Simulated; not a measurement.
Calculation on a (101) slab cut from LiNbO₃ (R-3), ended by O planes, 30 atoms in the cell; a = 5.20 Å, b = 5.60 Å, c = 27.34 Å, α = 90.00°, β = 90.00°, γ = 117.64°.

DFT PBEsol, scalar-relativistic, plane waves, PAW, no spin polarisation, 6×6×1 k mesh, 420 eV cutoff, Gaussian smearing of 0.05 eV.

What does the potential across the slab give for the band edges against vacuum?

From the vacuum level at the right face the ionisation potential is 7.41 eV and the electron affinity 3.71 eV; the left face gives the same. The slab's gap, their difference before rounding, is 3.69 eV. The two vacuum levels agree, so the slab has no net dipole along its normal. The outermost atoms are 12.2 Å apart, which leaves 15.1 Å of vacuum in a cell 27.3 Å high.

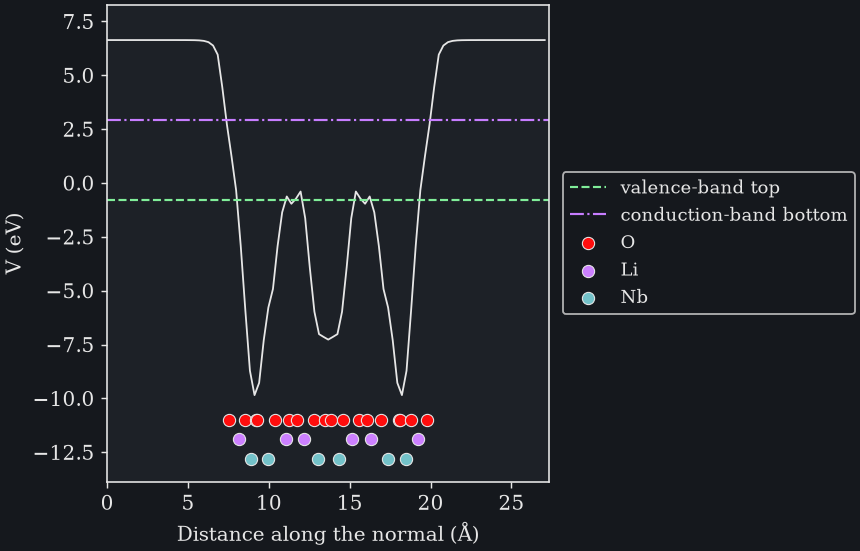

Plane-averaged electrostatic potential energy of an electron across the slab; circles at the bottom mark the heights of the atoms (positions after relaxation).

The PBEsol relaxation behind this (30 atoms in its input) took 9.6 min on 4 threads of Intel Xeon Platinum 8375C (Ice Lake), with a peak memory of 2.9 GiB. The host was shared, and the program was a development build.
